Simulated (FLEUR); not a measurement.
# A series of single points on AlN

System: AlN (P6₃mc, 4 atoms in the cell).
Method: Kohn-Sham DFT of a periodic cell, PBE, all-electron, no spin polarisation (FLEUR MaX-R8.1 (later development tree)).

The 7 runs differ only in the geometry, by an even scaling of the cell at fixed fractional positions. The structure derives from an entry of the Crystallography Open Database.

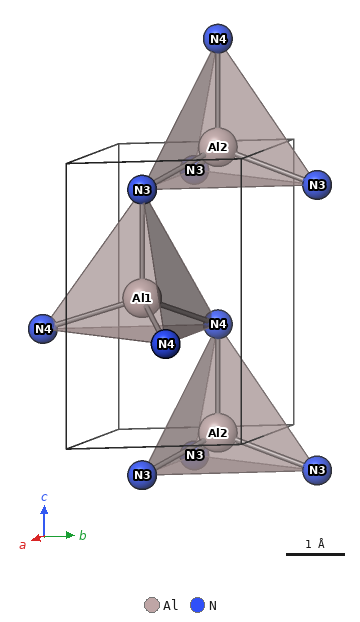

Figure 1. The structure of run 4 (polyhedral view of the cell of the calculation, seen slightly off an axis; polyhedra are completed across the faces of the cell; atoms are numbered from 1 in the order of the input).

**Input of run 4**
```
<?xml version="1.0" encoding="UTF-8" standalone="no"?>
<fleurInput fleurInputVersion="0.39">
   <comment>
      AlN                                                                                                 
   </comment>
   <calculationSetup>
      <cutoffs Kmax="4.83" Gmax="15.0" GmaxXC="15.0" numbands="0"/>
      <scfLoop itmax="60" minDistance="0.00001" maxIterBroyd="15" imix="Anderson" alpha="0.05" precondParam="0.0" spinf="2.0" sdNocoIR="T"/>
      <coreElectrons ctail="T" frcor="F" kcrel="0" coretail_lmax="0"/>
      <xcFunctional name="pbe" relativisticCorrections="F"/>
      <magnetism jspins="1"/>
      <soc l_soc="F" theta="0.0" phi="0.0" spav="F"/>
      <expertModes spex="0" secvar="F"/>
      <geometryOptimization l_f="T" forcealpha="1.0" forcemix="BFGS" epsdisp="0.0005" epsforce="0.0002"/>
      <ldaU l_linMix="F" mixParam="0.05" spinf="1.0"/>
   </calculationSetup>
   <cell>
      <bzIntegration valenceElectrons="32.0" mode="hist" fermiSmearingEnergy="0.00183747">
         <kPointListSelection listName="default-1"/>
         <!-- k-points included here -->
         <xi:include xmlns:xi="http://www.w3.org/2001/XInclude" href="kpts.xml"> </xi:include>
      </bzIntegration>
      <!-- symmetry operations included here -->
      <xi:include xmlns:xi="http://www.w3.org/2001/XInclude" href="sym.xml"> </xi:include>
      <bulkLattice scale="1.0">
         <bravaisMatrix>
            <row-1>    5.8827174258797994     0.0000000000000000     0.0000000000000000</row-1>
            <row-2>   -2.9413587129398997     5.0945827341332919     0.0000000000000000</row-2>
            <row-3>    0.0000000000000000     0.0000000000000000     9.4127258266325988</row-3>
         </bravaisMatrix>
      </bulkLattice>
   </cell>
   <atomSpecies>
      <species name="Aluminum (Al)" element="Al" atomicNumber="13">
         <mtSphere radius="1.72" gridPoints="585" logIncrement="0.019"/>
         <atomicCutoffs lmax="8" lnonsphr="6"/>
         <electronConfig flipSpins="F">
            <coreConfig>(1s1/2)</coreConfig>
            <valenceConfig>(2s1/2) (2p1/2) (2p3/2) (3s1/2) (3p1/2) (3p3/2)</valenceConfig>
            <stateOccupation state="(3p1/2)" spinUp="0.166667" spinDown="0.166667"/>
            <stateOccupation state="(3p3/2)" spinUp="0.333333" spinDown="0.333333"/>
         </electronConfig>
         <energyParameters s="3" p="3" d="3" f="4"/>
         <lo type="SCLO" l="0" n="2" eDeriv="0"/>
         <lo type="SCLO" l="1" n="2" eDeriv="0"/>
         <lo type="SCLO" l="2" n="3" eDeriv="2"/>
         <lo type="SCLO" l="3" n="4" eDeriv="2"/>
      </species>
      <species name="Nitrogen (N)" element="N" atomicNumber="7">
         <mtSphere radius="1.49" gridPoints="509" logIncrement="0.021"/>
         <atomicCutoffs lmax="8" lnonsphr="6"/>
         <electronConfig flipSpins="F">
            <coreConfig>(1s1/2)</coreConfig>
            <valenceConfig>(2s1/2) (2p1/2) (2p3/2)</valenceConfig>
            <stateOccupation state="(2p1/2)" spinUp="0.500000" spinDown="0.500000"/>
            <stateOccupation state="(2p3/2)" spinUp="1.000000" spinDown="1.000000"/>
         </electronConfig>
         <energyParameters s="2" p="2" d="3" f="4"/>
         <lo type="SCLO" l="0" n="2" eDeriv="2"/>
         <lo type="SCLO" l="1" n="2" eDeriv="2"/>
         <lo type="SCLO" l="2" n="3" eDeriv="2"/>
      </species>
   </atomSpecies>
   <atomGroups>
      <atomGroup species="Aluminum (Al)">
         <relPos label="                   1">-1.000/3.000 1.000/3.000 1.000/2.000</relPos>
         <relPos label="                   2">1.000/3.000 -1.000/3.000 .0000000000</relPos>
         <force calculate="T" relaxXYZ="TTT"/>
      </atomGroup>
      <atomGroup species="Nitrogen (N)">
         <relPos label="                   3">-1.000/3.000 1.000/3.000 -3.000/25.000</relPos>
         <relPos label="                   4">1.000/3.000 -1.000/3.000 .3800000000</relPos>
         <force calculate="T" relaxXYZ="TTT"/>
      </atomGroup>
   </atomGroups>
   <output dos="F" band="F" slice="F">
      <checks vchk="F" cdinf="F"/>
      <bandDOS minEnergy="-.5*Htr" maxEnergy="0.5*Htr" sigma="0.015" storeEVData="T"/>
      <vacuumDOS vacdos="F" integ="F" star="F" nstars="0" locx1="0.0" locy1="0.0" locx2="0.0" locy2="0.0" nstm="0" tworkf="0.0"/>
      <unfoldingBand unfoldBand="F" supercellX="1" supercellY="1" supercellZ="1"/>
      <plotting iplot="0" polar="F">
         <plot TwoD="T" vec1="  1.0  0.0  0.0" vec2="  0.0  1.0  0.0" vec3="  0.0  0.0  1.0" zero="  0.0  0.0  0.0" file="plot"/>
      </plotting>
      <chargeDensitySlicing numkpt="0" minEigenval="0.0" maxEigenval="0.0" nnne="0" pallst="F"/>
      <specialOutput eonly="F"/>
      <moessbauerParams electricFieldGradient="T" isomerShift="T" coreHyperfine="T" valenceHyperfine="T"/>
      <magneticCircularDichroism mcd="F" energyLo="-10.0" energyUp="0.0"/>
   </output>
  <!-- We include the file relax.xml here to enable relaxations (see documentation) -->
  <xi:include xmlns:xi="http://www.w3.org/2001/XInclude" href="relax.xml"> <xi:fallback/> </xi:include>
</fleurInput>
```

Command:
```bash
inpgen -f crystal.txt -profile fastHighL; fleur_MPI
```

Lattice vectors (Å) and fractional positions of run 4:
```
   3.113000    0.000000    0.000000
  -1.556500    2.695937    0.000000
   0.000000    0.000000    4.981000
Al  0.666667  0.333333  0.500000
Al  0.333333  0.666667  0.000000
N   0.666667  0.333333  0.880000
N   0.333333  0.666667  0.380000
```

Run 3 has the same physical settings and fractional positions; its lattice vectors (Å) are:
```
   3.092107    0.000000    0.000000
  -1.546053    2.677843    0.000000
   0.000000    0.000000    4.947569
```

**Results, with one run withheld**

```csv
run,volume per atom (Å³),"free energy per atom, from the lowest run given (meV)",gap on the mesh (eV)
1,9.824,43.25,4.77
2,10.033,23.15,4.58
3,10.242,?,?
4,10.451,2.07,4.22
5,10.660,0.00,4.05
6,10.869,2.75,3.88
7,11.078,10.06,3.72
```

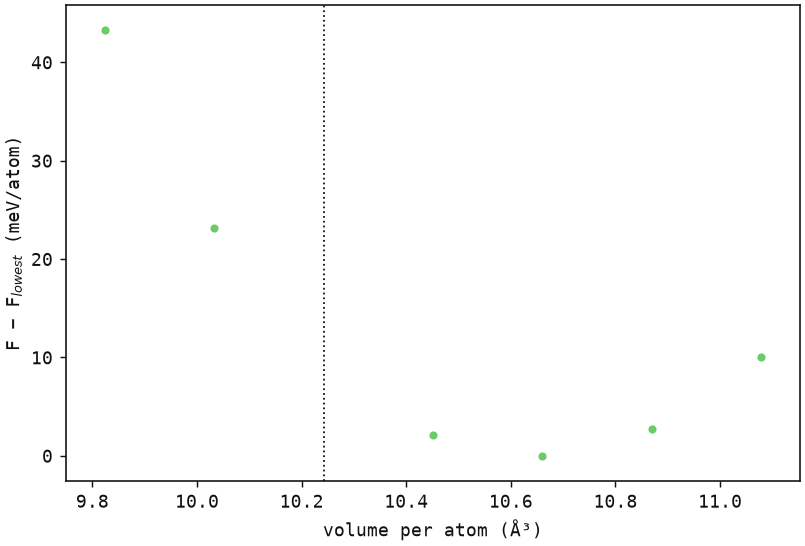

Figure 2. Free energy per atom of the runs given; the dotted line marks run 3.

Estimate the energy of run 3 from the others.

A cubic polynomial in V^(−2/3) (the Birch–Murnaghan form), fitted to the 6 runs given, misses them by at most 0.03 meV per atom. With x = V^(−2/3) − 0.20894 Å⁻², it reads F = 1.668 + 1525.1 x + 3.382e+05 x² − 86121 x³ (meV per atom). At run 3 it gives 9.63 meV per atom, and the run itself gives 9.63. The fit has its minimum at 10.642 Å³ per atom, where V d²F/dV² gives 194 GPa. Cell shape and fractional positions are held, so this is the stiffness under even scaling; the relaxed bulk modulus wasn't computed. The gap on the mesh goes, without turning, from 4.77 eV in run 1 to 3.72 eV in run 7; run 3 has 4.40 eV. These are gaps of this functional on this mesh, which can miss the band edges; they aren't the measured gap.

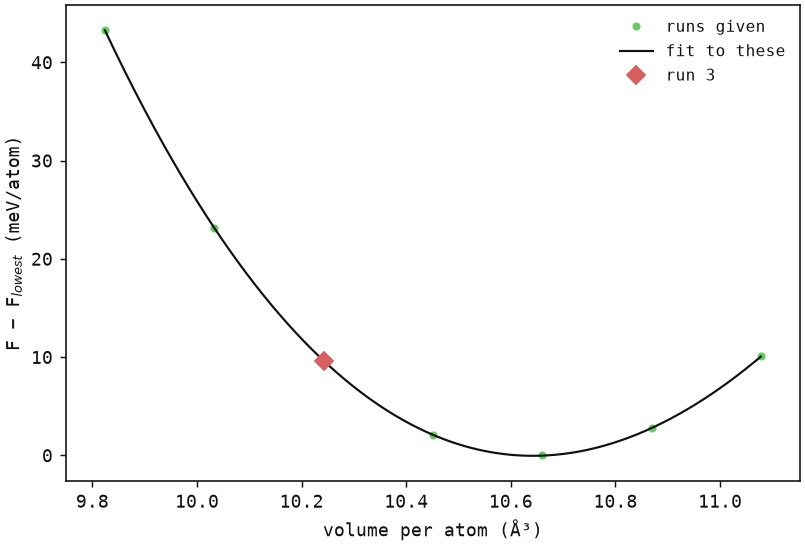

Figure 3. The fit and the withheld run.

**Output (run 3)**
```
Welcome to FLEUR        (www.flapw.de)
      MaX-Release 8.1          (www.max-centre.eu)

 ========== k-point set info ==========
 Selected k-point list: default-1
 k-point list type: mesh
 10 x 10 x 6
 Number of k points: 56

 ------------Calculation Setup---------------------------
 Number of MPI-tasks      :            1
 Number of PE/node        :            1
 Number of OMP-threads    :            1
 Most efficient MPI parallelization for:
           1           2           4           7           8          14          28          56
 Additional eigenvalue parallelization possible
 Number of basis functions:          651
 Approximate size of matrices (H+S) per k-point:         0.013 GB
 --------------------------------------------------------

 Iteration:     1   Distance:      28.38380740 me/bohr^3

 Iteration:     2   Distance:      24.62983780 me/bohr^3

 Iteration:     3   Distance:       8.30454586 me/bohr^3

 Iteration:     4   Distance:       5.04888116 me/bohr^3

 Iteration:     5   Distance:       0.80985342 me/bohr^3

 Iteration:     6   Distance:       0.67015345 me/bohr^3

 Iteration:     7   Distance:       0.18276110 me/bohr^3

 Iteration:     8   Distance:       0.14132952 me/bohr^3

 Iteration:     9   Distance:       0.02711999 me/bohr^3

 Iteration:    10   Distance:       0.00453343 me/bohr^3

 Iteration:    11   Distance:       0.00200436 me/bohr^3

 Iteration:    12   Distance:       0.00056074 me/bohr^3

 Iteration:    13   Distance:       0.00017213 me/bohr^3

 Iteration:    14   Distance:       0.00001540 me/bohr^3

 Iteration:    15   Distance:       0.00000346 me/bohr^3

 ********************************************************************
 Run finished successfully
 Stop message:
   all done
 ********************************************************************
```

Wall-clock times with 4 atoms in the input: PBE equation of state (6 runs), 3.2 to 4.2 min each; PBE single point, 4.6 min. They ran on one thread of Arm Neoverse V1. This isn't a like-for-like benchmark. The hosts were shared with other jobs.
